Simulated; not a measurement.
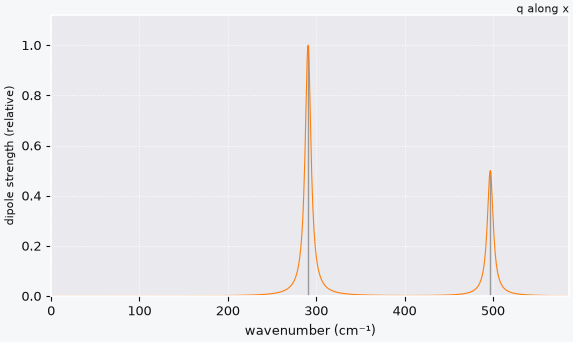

Calculation: optical phonons of an insulator on the approach to the zone centre along x, y and z with the field of polar modes, imaginary frequencies are negative; plane waves with PAW datasets. Level: PBEsol, no spin polarisation.

```json
{"setting": "wave cutoff", "value": "420 eV"}
{"setting": "k mesh", "value": "8×8×8"}
{"setting": "occupations", "value": "fixed"}
{"setting": "pressure", "value": "6 GPa"}
```

Starting cell:
```cif
data_structure
_symmetry_space_group_name_H-M 'P 1'
_symmetry_Int_Tables_number 1
_cell_length_a 3.7565
_cell_length_b 3.7565
_cell_length_c 3.7565
_cell_angle_alpha 60.000
_cell_angle_beta 60.000
_cell_angle_gamma 60.000
_cell_volume 37.48
loop_
_atom_site_label
_atom_site_type_symbol
_atom_site_fract_x
_atom_site_fract_y
_atom_site_fract_z
_atom_site_occupancy
Ca1 Ca 0.00000 0.00000 0.00000 1
F1 F 0.25000 0.25000 0.25000 1
F2 F 0.75000 0.75000 0.75000 1
```

Caption: Polar optical modes, transverse and longitudinal, approaching the zone centre along x for CaF₂, space group Fm-3m (No. 225). Lines are broadened by Lorentzians of 8 cm⁻¹ full width; the spectrum is scaled to its strongest line.

The transverse (TO, twofold) lines lie at 290.8 and the longitudinal (LO) ones at 497.0 cm⁻¹, the same along x, y and z by the cubic symmetry.

Cost: the PBEsol phonon run behind this needed 32 s on one thread of Arm Neoverse V1, with a peak memory of 0.5 GiB. Launch command: `dft run input.yaml --threads 1 --pin off --max-ram 3072MiB --backend cpu --events-out ev --progress --plain --runs-dir out`. The host was shared, and the program was a development build.
